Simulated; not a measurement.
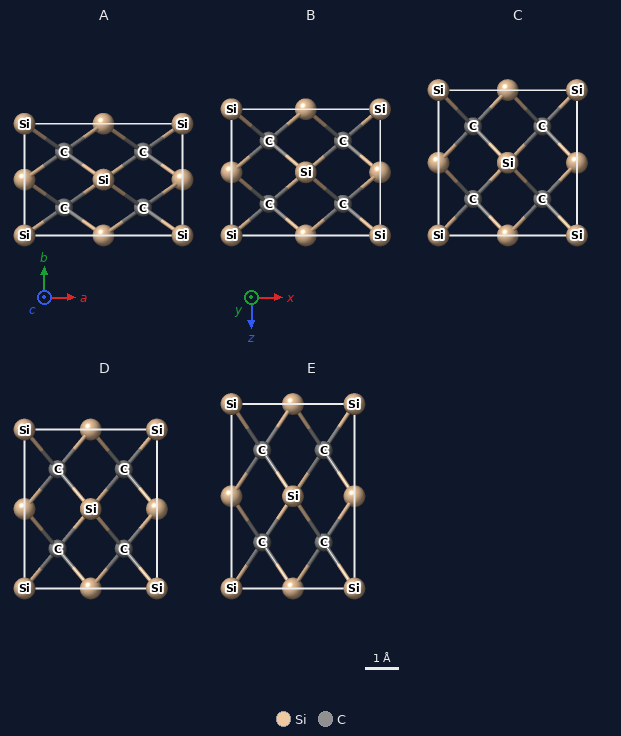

Frames of a one-coordinate scan of solid SiC (F-43m). x, y and z are the Cartesian axes of the input. Style: ball-and-stick. Shown: the conventional cell (4 times the calculation's cell), along the c axis. Lengths and directions refer to the drawn axes.

Computed with an electronic-structure code, DFT PBE, scalar-relativistic, plane waves, PAW. Set-up: plane-wave cutoff 420 eV; k-point mesh 12 × 12 × 12; occupations gaussian; smearing width 0.05 eV; no spin polarisation. Energies (free energies at the smearing named) are counted from the cell as listed in its source, which wasn't relaxed.

Question: Which coordinate changes from frame to frame?

Answer: The ratio of the cell's length along z to its lengths across, counted as 1 for the reference, is changed at fixed volume (a tetragonal or Bain path), with the atoms kept at their fractional coordinates. In the frames the relative ratio is 0.707 (A), 0.85 (B), 1.05 (C), 1.20 (D), 1.50 (E). Their energies are 426 meV/atom, 115 meV/atom, 14 meV/atom, 232 meV/atom, 1301 meV/atom.

Cost: 13 of the runs behind this (PBE single point; inputs of 2 atoms) took 2.2 to 4.5 s of wall time each (median 3.7 s), on one thread of Arm Neoverse V1. Launch command: `dft run input.yaml --threads 1 --pin off --max-ram 2560MiB --backend cpu --events-out ev --progress --plain --runs-dir out`. The hosts were shared, and the program was a development build.
